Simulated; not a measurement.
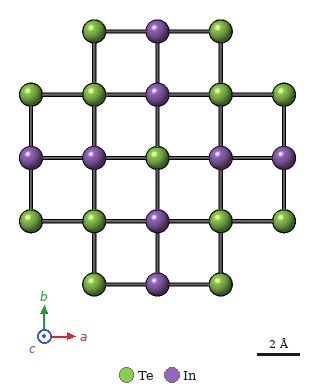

Crystalline InTe (set up in Fm-3m), before the relaxation. A ball-and-stick model of the conventional cell (4 times the calculation's cell), seen along the c axis. Lengths and directions refer to the drawn axes.

The run lets cell and atoms move.

These are results of an electronic-structure code, Kohn-Sham DFT of a periodic cell, HSEsol, built-in PAW, not measurements.

Input file:
```yaml
crystal:
  lattice:
    - [0.0, 3.08, 3.08]
    - [3.08, 0.0, 3.08]
    - [3.08, 3.08, 0.0]
  atoms:
    - { symbol: Te, position: [0.5, 0.5, 0.5] }
    - { symbol: In, position: [0.0, 0.0, 0.0] }
hamiltonian:
  xc:
    exchange: hjs_pbesol
    correlation: pbesol
    exx: { coeff: 0.25, omega: 0.207 }
  pseudopotentials: { kind: paw }
kpoints:
  mp_grid: { grid: [4, 4, 4] }
scf:
  occupations: { method: fermi_dirac, width: 0.05 }
output:
  forces: true
  stress: true
relax:
  f_tol: 0.01
  max_steps: 40
  cell: { stress_tol: 0.05 }
```

Launched with:
```bash
dft run input.yaml --threads 2 --pin off --max-ram 5632MiB --backend cpu --events-out ev --progress --plain --runs-dir out
```

**Where does the relaxation end?**

After 2 accepted moves (3 points after the start) the energy has fallen by 1.7 meV per atom. All forces vanish by symmetry, so only the cell relaxes. The pressure goes from −0.99 to −0.02 GPa. The SCF was repeated once at an unchanged geometry on a basis and grid sized afresh for the cell, which shifted the energy by 0.1 meV per atom at most. The atoms keep their places relative to the cell (all moves are under 0.005 Å). The volume changes by −1.9 %, with a = b = c 6.160 → 6.122 Å (−0.6 %). Some distances before and after: In–Te 3.080 → 3.061 Å. The space group stays Fm-3m (No. 225).

The HSEsol cell relaxation behind this (2 atoms in its input) took 38 s of wall time on 2 threads of Arm Neoverse V1, with a peak memory of 0.85 GiB. The host was shared, so the time is rough. The program was a development build.
